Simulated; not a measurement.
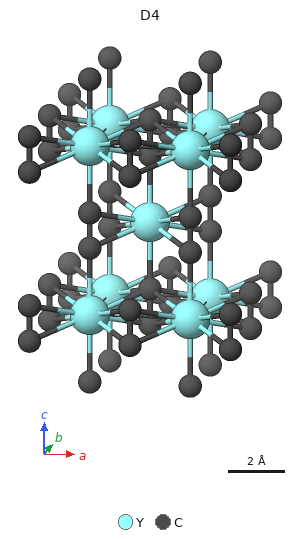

Crystalline YC2 (set up in I4/mmm), relaxed (cell and atoms) with several dispersion corrections. The picture shows the result with D4. The picture is a ball-and-stick view of the conventional cell (2 times the calculation's cell), seen slightly off an axis. Lengths and directions refer to the drawn axes.

Computed with an electronic-structure code: r2SCAN, built-in PAW. Settings: plane-wave cutoff 500 eV; k-point mesh 10 × 10 × 10; occupations fermi-dirac; smearing width 0.05 eV; no spin polarisation; cell and atoms relaxed; force threshold 0.01 eV/Å.

| dispersion correction | volume (Å³/atom) | a (Å) | c (Å) |
| --- | --- | --- | --- |
| D4 | 13.808 | 3.662 | 6.179 |
| rVV10 | ? | ? | ? |
| none | 13.926 | 3.674 | 6.189 |
| D3(BJ)-ATM | 13.803 | 3.661 | 6.178 |
| D3(BJ) | 13.765 | 3.657 | 6.175 |

One row is withheld. What does the calculation give there?

Answer. With rVV10 the volume falls between D3(BJ) (13.765) and D3(BJ)-ATM (13.803). The calculation gives 13.802 Å³/atom (a = 3.660 Å, c = 6.181 Å). In order of volume: D3(BJ) < rVV10 ≈ D3(BJ)-ATM ≈ D4 < none; the spread is 1.2 %.

Whether another phase lies lower wasn't checked.

Time and hardware: 5 timed runs behind this (inputs of 3 atoms) took 19 to 30 s of wall time each (median 20 s), on 2 threads of Intel Xeon Platinum 8259CL (Skylake/Cascade Lake). Among them: r2SCAN cell relaxation, 19 s; r2SCAN+D3(BJ) cell relaxation, 20 s; r2SCAN+D4 cell relaxation, 23 s. This isn't a like-for-like benchmark. The hosts were shared with other jobs. The program was a development build.
